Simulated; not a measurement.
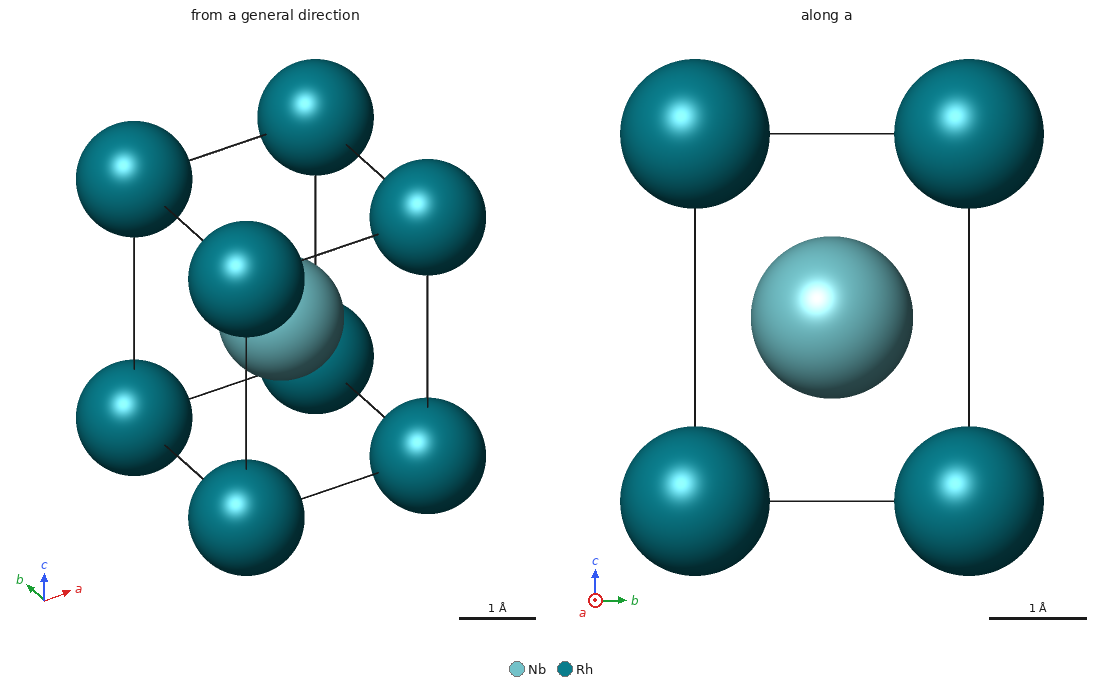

The image is a spheres-only drawing of a crystal, viewed from a general direction and along the a axis. One conventional unit cell is framed, with atoms on its boundary repeated.

Read off the composition.

NbRh. The cell holds 1 Nb, 1 Rh, counting shared atoms by their share.

What lattice type does the structure have?

Primitive tetragonal.

Which space group does it belong to?

P4/mmm (No. 123), with Nb on 1d and Rh on 1a.

Structure type?

CuAu (L1₀) type.

It goes back to a structure as deposited in the Crystallography Open Database. Earlier steps of the study may have refined or changed the cell and positions. It was set up as input for a calculation with the program.

Cost: the RPBE cell relaxation behind this (2 atoms in its input) lasted 8.8 s of wall time on one thread (processor not recorded). The program was a development build.
